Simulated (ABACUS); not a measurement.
## Energy of NaCl along an even scaling of the cell

System: NaCl (Fm-3m, 2 atoms in the cell).
Method: Kohn-Sham DFT of a periodic cell, LDA-PW92, GBRV ultrasoft 1.5 LDA, no spin polarisation (ABACUS 3.10.1).

The 7 runs differ only in the geometry, by an even scaling of the cell at fixed fractional positions. The structure derives from a Materials Project entry.

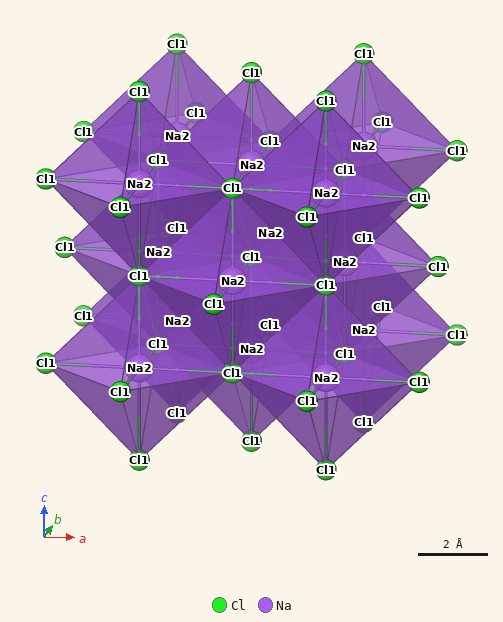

Figure 1. The structure of run 4 (polyhedral view of the cell 4 times as large as that of the calculation, set on its symmetry axes, seen slightly off an axis; polyhedra are completed across the faces of the cell; atoms are numbered from 1 in the order of the input).

## Input of run 4
```
INPUT_PARAMETERS
suffix              NaCl
calculation         scf
basis_type          pw
pseudo_dir          ./
symmetry            1
dft_functional      LDA_X+LDA_C_PW
ecutwfc             40
pseudo_rcut         10
nspin               1
nbands              12
ks_solver           dav
smearing_method     fd
smearing_sigma      0.00367493
scf_thr             1e-08
scf_nmax            100
mixing_type         broyden
mixing_beta         0.7
cal_force           1
cal_stress          1
ecutrho             320
kpar                4
```

## File STRU of run 4
```
ATOMIC_SPECIES
Cl 35.4500 cl_lda_v1.4.uspp.F.UPF
Na 22.9898 na_lda_v1.5.uspp.F.UPF

LATTICE_CONSTANT
1.8897261246

LATTICE_VECTORS
0.0000000000 2.7940632177 2.7940632177
2.7940632177 0.0000000000 2.7940632177
2.7940632177 2.7940632177 0.0000000000

ATOMIC_POSITIONS
Direct

Cl
0.0
1
0.5000000000 0.5000000000 0.5000000000 1 1 1

Na
0.0
1
0.0000000000 0.0000000000 0.0000000000 1 1 1
```

## File KPT of run 4
```
K_POINTS
0
Gamma
6 6 6 0 0 0
```

Command:
```bash
OMP_NUM_THREADS=1 mpirun -np 4 abacus > log
```

Run 5 differs from it as follows:
```diff
-0.0000000000 2.7940632177 2.7940632177
-2.7940632177 0.0000000000 2.7940632177
-2.7940632177 2.7940632177 0.0000000000
+0.0000000000 2.8125674869 2.8125674869
+2.8125674869 0.0000000000 2.8125674869
+2.8125674869 2.8125674869 0.0000000000
```

## Results, with one run withheld

| run | volume per atom (Å³) | free energy per atom, from the lowest run given (meV) | pressure (GPa) | gap on the mesh (eV) |
| --- | --- | --- | --- | --- |
| 1 | 20.504 | 0.00 | 0.00 | 5.05 |
| 2 | 20.940 | 0.87 | −0.64 | 4.96 |
| 3 | 21.376 | 3.39 | −1.21 | 4.87 |
| 4 | 21.813 | 7.36 | −1.71 | 4.79 |
| 5 | 22.249 | ? | ? | ? |
| 6 | 22.685 | 19.02 | −2.55 | 4.65 |
| 7 | 23.121 | 26.41 | −2.89 | 4.58 |

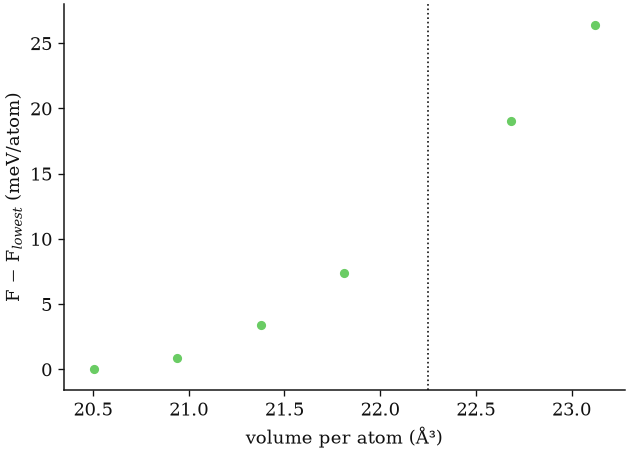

Figure 2. Free energy per atom of the runs given; the dotted line marks run 5.

Fit the runs given and predict run 5.

A cubic polynomial in V^(−2/3) (the Birch–Murnaghan form), fitted to the 6 runs given, misses them by at most 0.01 meV per atom. With x = V^(−2/3) − 0.12851 Å⁻², it reads F = 6.273 − 2512.8 x + 2.4778e+05 x² + 7.7805e+05 x³ (meV per atom). At run 5 it gives 12.62 meV per atom, and the run itself gives 12.62. The slope of the fit gives a pressure −dF/dV of −2.15 GPa there, and the run prints −2.16 GPa. The fit has its minimum at 20.509 Å³ per atom, where V d²F/dV² gives 32.1 GPa: the bulk modulus at this level, since symmetry fixes the shape and the positions. The gap on the mesh goes, without turning, from 5.05 eV in run 1 to 4.58 eV in run 7; run 5 has 4.72 eV. These are gaps of this functional on this mesh, which can miss the band edges; they aren't the measured gap.

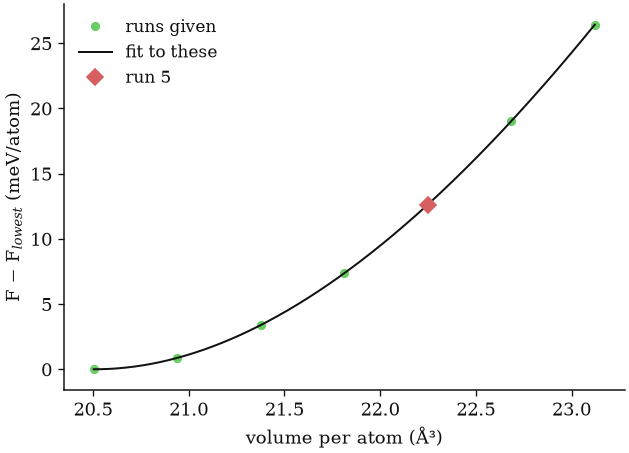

Figure 3. The fit and the withheld run.

## Some lines of the output (run 5)
```
[...]
                          Volume (Bohr^3) = 300.286
                             Volume (A^3) = 44.4978
 E_Fermi        0.2570936162         3.4979380995
 E_Fermi        0.2590338358         3.5243361422
 E_Fermi        0.2590789037         3.5249493214
 E_Fermi        0.2592101327         3.5267347842
 E_Fermi        0.2593332393         3.5284097349
 E_Fermi        0.2593359214         3.5284462273
 E_KS(sigma->0) -128.6918842200      -1750.9429117476
 E_Fermi        0.2593349789         3.5284334032
 final etot is -1750.9429117 eV
 EFERMI = 3.5284334032 eV
 TOTAL-PRESSURE: -21.553504 KBAR
 !FINAL_ETOT_IS -1750.9429117476399824 eV
```

Timing: 7 timed runs behind this (LDA-PW92 equation of state; inputs of 2 atoms) took 8.6 to 9.5 s of wall time each (median 9 s), on 4 MPI ranks of Intel Xeon 6975P-C (Granite Rapids). The hosts were shared, so the times are rough.
